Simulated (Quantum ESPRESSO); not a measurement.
Run report: MnO2, band-structure run (part 3 of 3)

The same run, continued: MnO2 (P6₃/mmc, 6 atoms in the cell); Kohn-Sham DFT of a periodic cell, PBEsol, GBRV 1.5 PBEsol, spin-polarised (Quantum ESPRESSO 7.5); cutoff 612.26 eV, 11×11×3 k-mesh, fermi-dirac of 0.05 eV, collinear spins. The structure derives from a Materials Project entry.

Geometry of the input (Å; fractional positions):
```
2.8550  0.0000  0.0000
-1.4275  2.4725  0.0000
0.0000  0.0000  10.2217
Mn 0.0000  0.0000  0.5000
Mn 0.0000  0.0000  0.0000
O  0.6667  0.3333  0.4069
O  0.6667  0.3333  0.0931
O  0.3333  0.6667  0.5931
O  0.3333  0.6667  0.9069
```

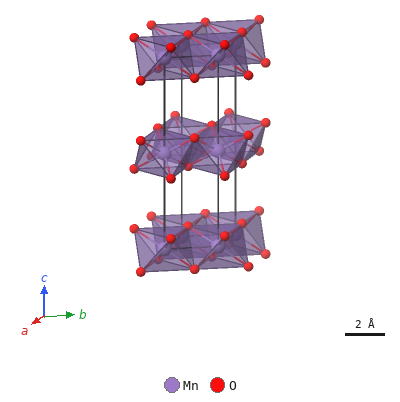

*The structure (polyhedral view of the cell of the calculation, seen slightly off an axis; polyhedra are completed across the faces of the cell).*

### Log, continued
```
   -71.7524 -71.7524 -40.6828 -40.6827 -40.6702 -40.6702 -40.5054 -40.5054
   -12.9626 -12.9224 -10.9585 -10.8899   1.0857   1.1272   1.1785   1.3236
     1.3327   1.5390   4.3085   4.4151   4.4734   4.6616   4.6848   5.0915
     7.2424   7.2644   7.3253   7.3284   8.6997   8.8377  10.3650  10.4361
    10.5696  10.5916  13.6443  15.2061  16.0821  17.4395  18.9975  19.7548

          k = 0.0000 0.1557 0.1381 (  2476 PWs)   bands (ev):

   -71.7524 -71.7524 -40.6828 -40.6827 -40.6702 -40.6702 -40.5054 -40.5053
   -12.9528 -12.9327 -10.9412 -10.9068   1.1163   1.1274   1.2368   1.3258
     1.3304   1.4256   4.3585   4.3967   4.6155   4.6674   4.6790   4.9327
     7.2469   7.2577   7.3261   7.3276   8.7389   8.8074  10.3816  10.4170
    10.5751  10.5861  13.9087  14.5917  16.6592  17.2390  19.1633  19.5422

          k = 0.0000 0.3113 0.0000 (  2488 PWs)   bands (ev):

   -71.7477 -71.7477 -40.7258 -40.7257 -40.6796 -40.6796 -40.4977 -40.4977
   -12.6643 -12.6248 -11.0212 -10.9607   0.9048   1.0304   1.4139   1.5143
     1.5252   1.8098   3.3011   3.4009   4.1986   4.2220   4.8202   5.3186
     7.4219   7.4787   7.7255   7.7303   8.6316   8.7576   9.8393  10.0159
    10.4314  10.4544  14.4798  15.6927  16.9671  18.4365  20.0056  20.0793

          k = 0.0000 0.3113 0.1381 (  2486 PWs)   bands (ev):

   -71.7477 -71.7477 -40.7258 -40.7258 -40.6797 -40.6796 -40.4977 -40.4977
   -12.6547 -12.6350 -11.0058 -10.9756   0.9271   0.9858   1.5170   1.5205
     1.5225   1.7138   3.3227   3.3718   4.2044   4.2161   4.9536   5.2014
     7.4341   7.4622   7.7266   7.7291   8.6656   8.7283   9.8823   9.9704
    10.4371  10.4486  14.7022  15.2593  17.4439  18.1229  20.0511  20.0954

          k = 0.0000 0.4670 0.0000 (  2488 PWs)   bands (ev):

   -71.7415 -71.7415 -40.7817 -40.7817 -40.6920 -40.6920 -40.4876 -40.4876
   -12.2469 -12.2089 -11.1082 -11.0576   0.7459   0.9027   1.6625   1.7551
     1.7688   1.8288   2.4964   2.8198   3.7851   3.8100   4.9100   5.2526
     7.5108   7.5898   7.9681   7.9736   8.4720   8.5610   9.5930   9.8350
    10.3672  10.3907  15.4948  16.2932  18.0191  19.5947  20.2996  21.3424

          k = 0.0000 0.4670 0.1381 (  2485 PWs)   bands (ev):

   -71.7415 -71.7415 -40.7817 -40.7817 -40.6920 -40.6920 -40.4876 -40.4876
   -12.2377 -12.2187 -11.0952 -11.0699   0.7798   0.8572   1.7094   1.7585
     1.7654   1.7913   2.5717   2.7323   3.7914   3.8038   5.0027   5.1731
     7.5300   7.5694   7.9695   7.9723   8.4938   8.5381   9.6538   9.7745
    10.3730  10.3848  15.6591  16.0444  18.3521  19.0396  20.7858  21.2265

          k = 0.0000 0.6226 0.0000 (  2492 PWs)   bands (ev):

   -71.7358 -71.7358 -40.8327 -40.8327 -40.7034 -40.7033 -40.4783 -40.4783
   -11.8270 -11.7908 -11.1964 -11.1542   0.4136   0.5240   1.4866   1.6218
     1.9439   1.9605   2.7422   3.1177   3.5476   3.5745   4.5505   4.8488
     7.4927   7.5799   7.9712   7.9751   8.2787   8.3275   9.7773   9.9773
    10.4352  10.4595  16.3970  17.1302  18.7422  19.7248  20.5626  21.0219

          k = 0.0000 0.6226 0.1381 (  2485 PWs)   bands (ev):

   -71.7358 -71.7358 -40.8327 -40.8327 -40.7033 -40.7033 -40.4783 -40.4783
   -11.8184 -11.8003 -11.1854 -11.1643   0.4400   0.4952   1.5163   1.5831
     1.9481   1.9564   2.8356   3.0213   3.5544   3.5678   4.6315   4.7794
     7.5156   7.5591   7.9722   7.9742   8.2905   8.3149   9.8271   9.9270
    10.4413  10.4535  16.5563  16.9161  18.9367  19.3738  20.8699  21.0430

          k = 0.0000 0.7783 0.0000 (  2498 PWs)   bands (ev):

   -71.7324 -71.7324 -40.8629 -40.8628 -40.7101 -40.7101 -40.4728 -40.4728
   -11.5455 -11.5104 -11.2644 -11.2273   0.0061   0.0958   1.6278   1.7834
     2.0231   2.0415   3.0123   3.3175   3.4792   3.5081   4.1845   4.5351
     7.3909   7.4781   7.8923   7.8940   8.1787   8.2013  10.0266  10.1606
    10.5233  10.5486  17.1929  18.1138  18.6762  18.9274  19.8453  21.1499

          k = 0.0000 0.7783 0.1381 (  2487 PWs)   bands (ev):

   -71.7324 -71.7324 -40.8629 -40.8628 -40.7101 -40.7101 -40.4728 -40.4728
   -11.5375 -11.5201 -11.2542 -11.2358   0.0279   0.0728   1.6631   1.7403
     2.0276   2.0368   3.0852   3.2350   3.4865   3.5009   4.2809   4.4539
     7.4144   7.4579   7.8928   7.8936   8.1844   8.1958  10.0595  10.1265
    10.5296  10.5424  17.3980  17.8679  18.6707  18.7387  20.2841  20.8824

          k = 0.1348 0.2335 0.0000 (  2485 PWs)   bands (ev):

   -71.7492 -71.7492 -40.7113 -40.7113 -40.6776 -40.6776 -40.5001 -40.5001
   -12.7596 -12.7199 -11.0012 -10.9382   0.9694   1.0767   1.3107   1.4422
     1.4529   1.7319   3.6904   3.7662   4.1831   4.2260   4.7622   5.2963
     7.5124   7.5162   7.5199   7.5593   8.6565   8.7877  10.0196  10.1503
    10.4058  10.4495  14.2365  15.5497  16.7033  18.1399  19.6922  19.9848

          k = 0.1348 0.2335 0.1381 (  2475 PWs)   bands (ev):

   -71.7492 -71.7492 -40.7113 -40.7113 -40.6776 -40.6776 -40.5001 -40.5001
   -12.7499 -12.7301 -10.9852 -10.9537   0.9857   1.0328   1.4253   1.4454
     1.4501   1.6291   3.7065   3.7434   4.1972   4.2176   4.9021   5.1682
     7.5143   7.5180   7.5253   7.5465   8.6929   8.7582  10.0496  10.1144
    10.4185  10.4399  14.4706  15.0651  17.2125  17.8671  19.7717  19.9205

          k = 0.1348 0.3891 0.0000 (  2487 PWs)   bands (ev):

   -71.7437 -71.7437 -40.7583 -40.7582 -40.6911 -40.6911 -40.4913 -40.4912
   -12.4006 -12.3620 -11.0760 -11.0219   0.8363   0.9902   1.5657   1.6060
     1.6912   1.9669   2.8046   2.9913   3.7141   3.7411   4.9690   5.3578
     7.6196   7.6642   7.8681   7.9083   8.5283   8.6241   9.6979   9.8985
    10.2282  10.2920  15.1941  16.0519  17.7086  19.2190  20.3407  20.8630

          k = 0.1348 0.3891 0.1381 (  2476 PWs)   bands (ev):

   -71.7437 -71.7437 -40.7583 -40.7583 -40.6911 -40.6911 -40.4912 -40.4912
   -12.3912 -12.3720 -11.0622 -11.0351   0.8675   0.9425   1.5832   1.6000
     1.7614   1.9007   2.8447   2.9369   3.7208   3.7343   5.0738   5.2671
     7.6307   7.6530   7.8768   7.8967   8.5538   8.6014   9.7451   9.8445
    10.2475  10.2785  15.3643  15.7740  18.0783  18.7739  20.6078  20.8265

          k = 0.1348 0.5448 0.0000 (  2483 PWs)   bands (ev):

   -71.7378 -71.7378 -40.8089 -40.8089 -40.7058 -40.7058 -40.4815 -40.4815
   -11.9789 -11.9421 -11.1629 -11.1178   0.6977   0.8386   1.4024   1.4795
     1.9694   2.0307   2.6071   2.9824   3.3968   3.4296   4.7737   5.0631
     7.6400   7.7106   8.0127   8.0397   8.3171   8.3802   9.6993   9.9056
    10.2403  10.2967  16.1911  16.7315  18.6808  20.3062  20.3172  21.6797

          k = 0.1348 0.5448 0.1381 (  2489 PWs)   bands (ev):

   -71.7378 -71.7378 -40.8089 -40.8089 -40.7058 -40.7058 -40.4816 -40.4815
   -11.9701 -11.9517 -11.1513 -11.1288   0.7301   0.8002   1.4206   1.4589
     1.9844   2.0144   2.6998   2.8858   3.4054   3.4216   4.8522   4.9960
     7.6584   7.6936   8.0193   8.0327   8.3326   8.3641   9.7491   9.8517
    10.2566  10.2843  16.3120  16.5787  18.9153  19.5081  21.1213  21.6007

          k = 0.1348 0.7005 0.0000 (  2496 PWs)   bands (ev):

   -71.7332 -71.7332 -40.8473 -40.8473 -40.7170 -40.7170 -40.4741 -40.4741
   -11.6235 -11.5883 -11.2398 -11.2013   0.2795   0.3735   1.3731   1.4771
     2.1512   2.2234   2.9333   3.2110   3.2638   3.3618   4.3269   4.6225
     7.5405   7.6214   7.9419   7.9503   8.2111   8.2562   9.9272  10.0745
    10.3528  10.3991  17.0335  17.7177  19.1754  19.3789  20.4950  21.1082

          k = 0.1348 0.7005 0.1381 (  2488 PWs)   bands (ev):

   -71.7332 -71.7332 -40.8472 -40.8472 -40.7170 -40.7170 -40.4741 -40.4741
   -11.6154 -11.5978 -11.2295 -11.2103   0.3022   0.3492   1.3979   1.4498
     2.1656   2.2008   3.0130   3.1557   3.2780   3.3200   4.4081   4.5542
     7.5618   7.6021   7.9441   7.9483   8.2224   8.2449   9.9631  10.0365
    10.3652  10.3881  17.1897  17.5311  19.1862  19.2911  20.6917  21.0071

          k = 0.1348 0.8561 0.0000 (  2486 PWs)   bands (ev):

   -71.7315 -71.7315 -40.8615 -40.8615 -40.7212 -40.7212 -40.4714 -40.4714
   -11.4710 -11.4362 -11.2822 -11.2464   0.0559   0.1434   1.4374   1.5284
     2.2979   2.3939   2.9270   3.0875   3.3307   3.4927   4.1062   4.4442
     7.4428   7.5178   7.9103   7.9247   8.1851   8.2172  10.0550  10.1675
    10.4051  10.4498  17.6845  18.5171  18.5205  19.2506  19.6595  21.4399

          k = 0.1348 0.8561 0.1381 (  2493 PWs)   bands (ev):

   -71.7315 -71.7315 -40.8615 -40.8615 -40.7212 -40.7212 -40.4714 -40.4713
   -11.4634 -11.4462 -11.2719 -11.2542   0.0771   0.1209   1.4598   1.5052
     2.3169   2.3636   2.9765   3.0556   3.3602   3.4382   4.2011   4.3672
     7.4629   7.5003   7.9137   7.9209   8.1935   8.2094  10.0823  10.1385
    10.4166  10.4388  17.9059  18.4114  18.5399  18.6773  20.3348  21.0699

          k = 0.2696 0.4670 0.0000 (  2480 PWs)   bands (ev):

   -71.7385 -71.7385 -40.7953 -40.7952 -40.7114 -40.7114 -40.4827 -40.4827
   -12.0348 -11.9977 -11.1504 -11.1042   0.8603   1.0267   1.3455   1.3952
     1.9899   2.0913   2.6378   2.9779   3.1677   3.2072   4.8754   5.1613
     7.7699   7.8055   8.0582   8.1515   8.2883   8.3313   9.7798   9.9438
     9.9886  10.1062  16.2082  16.5532  18.7105  20.2489  20.7124  22.0548

          k = 0.2696 0.4670 0.1381 (  2474 PWs)   bands (ev):

   -71.7385 -71.7385 -40.7953 -40.7952 -40.7114 -40.7114 -40.4827 -40.4827
   -12.0259 -12.0073 -11.1385 -11.1154   0.8968   0.9791   1.3584   1.3831
     2.0202   2.0699   2.7157   2.8840   3.1807   3.1992   4.9529   5.0951
     7.7789   7.7966   8.0807   8.1266   8.3013   8.3222   9.8122   9.8860
    10.0343  10.0849  16.2871  16.4582  18.9466  19.5697  21.3703  21.7520

          k = 0.2696 0.6226 0.0000 (  2480 PWs)   bands (ev):

   -71.7337 -71.7337 -40.8263 -40.8263 -40.7328 -40.7328 -40.4749 -40.4749
   -11.6721 -11.6367 -11.2235 -11.1840   0.7415   0.8422   1.1032   1.1996
     2.1223   2.1779   2.8745   2.9446   3.0006   3.2529   4.4797   4.7216
     7.7477   7.8174   7.9973   8.0042   8.2286   8.3162   9.8857  10.0197
    10.0499  10.1422  17.1503  17.4075  19.6042  20.4582  21.1806  21.2318

          k = 0.2696 0.6226 0.1381 (  2486 PWs)   bands (ev):

   -71.7337 -71.7337 -40.8263 -40.8263 -40.7328 -40.7328 -40.4750 -40.4749
   -11.6638 -11.6462 -11.2130 -11.1933   0.7659   0.8163   1.1255   1.1734
     2.1349   2.1623   2.9173   2.9455   3.0344   3.1710   4.5463   4.6662
     7.7648   7.7994   7.9991   8.0025   8.2515   8.2951   9.9153   9.9779
    10.0809  10.1227  17.2196  17.3490  19.7069  20.0720  21.2057  21.2722

          k = 0.2696 0.7783 0.0000 (  2476 PWs)   bands (ev):

   -71.7308 -71.7308 -40.8438 -40.8438 -40.7464 -40.7464 -40.4703 -40.4703
   -11.4321 -11.3977 -11.2793 -11.2439   0.4159   0.5011   1.1589   1.2341
     2.3053   2.3863   2.7523   2.8836   3.2408   3.5133   4.0479   4.3114
     7.5440   7.5931   8.0001   8.0369   8.2574   8.3242   9.9982  10.0987
    10.1411  10.2172  18.0023  18.5166  19.3383  20.0107  20.1680  21.8414

          k = 0.2696 0.7783 0.1381 (  2478 PWs)   bands (ev):

   -71.7308 -71.7308 -40.8438 -40.8438 -40.7464 -40.7464 -40.4703 -40.4703
   -11.4248 -11.4080 -11.2688 -11.2514   0.4365   0.4790   1.1775   1.2151
     2.3225   2.3623   2.7840   2.8472   3.3082   3.4398   4.1244   4.2533
     7.5568   7.5814   8.0078   8.0260   8.2758   8.3089  10.0225  10.0722
    10.1611  10.1986  18.1382  18.4038  19.3662  19.5725  20.7371  21.3785

          k = 0.4044 0.7005 0.0000 (  2464 PWs)   bands (ev):

   -71.7306 -71.7306 -40.8284 -40.8283 -40.7647 -40.7647 -40.4699 -40.4699
   -11.4243 -11.3902 -11.2719 -11.2364   0.8134   0.8775   0.9627   1.0650
     1.9054   1.9608   2.9430   3.0775   3.1688   3.4938   4.0286   4.2430
     7.5815   7.6183   8.0530   8.0985   8.3104   8.3970   9.9451  10.0145
    10.0532  10.0941  18.1028  18.4396  20.3803  20.4904  20.5254  21.4713

          k = 0.4044 0.7005 0.1381 (  2468 PWs)   bands (ev):

   -71.7306 -71.7306 -40.8283 -40.8283 -40.7647 -40.7647 -40.4699 -40.4699
   -11.4171 -11.4004 -11.2614 -11.2440   0.8284   0.8599   0.9886   1.0392
     1.9186   1.9463   2.9646   3.0205   3.2674   3.4160   4.0924   4.1970
     7.5910   7.6094   8.0620   8.0842   8.3348   8.3775   9.9714  10.0211
    10.0390  10.0746  18.1935  18.3640  20.2870  20.3574  20.7368  21.0950

          k = 0.4044 0.8561 0.0000 (  2466 PWs)   bands (ev):

   -71.7294 -71.7294 -40.8228 -40.8228 -40.7829 -40.7829 -40.4681 -40.4681
   -11.3178 -11.3011 -11.2841 -11.2674   0.7896   0.8677   1.0050   1.0705
     1.7293   1.8002   3.1034   3.2844   3.3572   3.6273   3.6698   3.8892
     7.4693   7.5005   8.1658   8.2274   8.2988   8.3730   9.9835   9.9839
    10.0684  10.0760  18.8723  19.3387  19.5619  19.9840  20.9696  21.7862

          k = 0.4044 0.8561 0.1381 (  2477 PWs)   bands (ev):

   -71.7294 -71.7294 -40.8228 -40.8228 -40.7829 -40.7829 -40.4681 -40.4681
   -11.3149 -11.3072 -11.2780 -11.2703   0.8080   0.8468   1.0220   1.0544
     1.7463   1.7817   3.1353   3.2131   3.4364   3.5420   3.7572   3.8502
     7.4772   7.4928   8.1767   8.2049   8.3242   8.3587  10.0047  10.0063
    10.0472  10.0528  18.9948  19.2367  19.6154  19.7999  21.0772  21.3443

     the Fermi energy is     6.7128 ev

!    total energy              =    -551.21876225 Ry
     estimated scf accuracy    <          3.8E-10 Ry
     smearing contrib. (-TS)   =      -0.00000117 Ry
     internal energy E=F+TS    =    -551.21876108 Ry

     The total energy is F=E-TS. E is the sum of the following terms:
     one-electron contribution =    -470.76915686 Ry
     hartree contribution      =     254.47106102 Ry
     xc contribution           =     -81.14986276 Ry
     ewald contribution        =    -253.77080249 Ry

     total magnetization       =     6.00 Bohr mag/cell
     absolute magnetization    =     6.11 Bohr mag/cell

     convergence has been achieved in  14 iterations

     Forces acting on atoms (cartesian axes, Ry/au):

     atom    1 type  1   force =     0.00000000    0.00000000    0.00000000
     atom    2 type  1   force =    -0.00000000   -0.00000000   -0.00000000
     atom    3 type  2   force =     0.00000000    0.00000000    0.00577554
     atom    4 type  2   force =    -0.00000000    0.00000000   -0.00577554
     atom    5 type  2   force =     0.00000000   -0.00000000   -0.00577554
     atom    6 type  2   force =     0.00000000   -0.00000000    0.00577554

     Total force =     0.011551     Total SCF correction =     0.000019

     Computing stress (Cartesian axis) and pressure

          total   stress  (Ry/bohr**3)                   (kbar)     P=      -17.41
  -0.00015453   0.00000000   0.00000000          -22.73        0.00        0.00
   0.00000000  -0.00015453   0.00000000            0.00      -22.73        0.00
   0.00000000  -0.00000000  -0.00004607            0.00       -0.00       -6.78

=------------------------------------------------------------------------------=
   JOB DONE.
=------------------------------------------------------------------------------=
```

### Summary

```json
{"quantity": "outcome", "value": "converged"}
{"quantity": "space group (tolerance 0.01 Å)", "value": "P6₃/mmc (194)"}
{"quantity": "electrons treated", "value": "54"}
{"quantity": "free energy", "value": "−7499.7133 eV"}
{"quantity": "Fermi energy of the self-consistent step", "value": "6.713 eV"}
{"quantity": "gap on the k-point mesh", "value": "0.81 eV"}
{"quantity": "gap on the band path", "value": "0.80 eV"}
{"quantity": "net moment of the cell", "value": "6.00 μB"}
{"quantity": "integrated absolute moment", "value": "6.11 μB"}
{"quantity": "pressure", "value": "−1.74 GPa"}
{"quantity": "largest force (length of the vector)", "value": "0.148 eV/Å"}
{"quantity": "hardware", "value": "2 threads of Intel Xeon (Sapphire Rapids), 176 GiB of memory available, shared host"}
{"quantity": "wall time", "value": "2.7 min (CPU time 5.4 min)"}
{"quantity": "peak memory", "value": "0.44 GiB"}
```

Semilocal DFT without U tends to delocalise the d electrons of such compounds and to underestimate the gap.
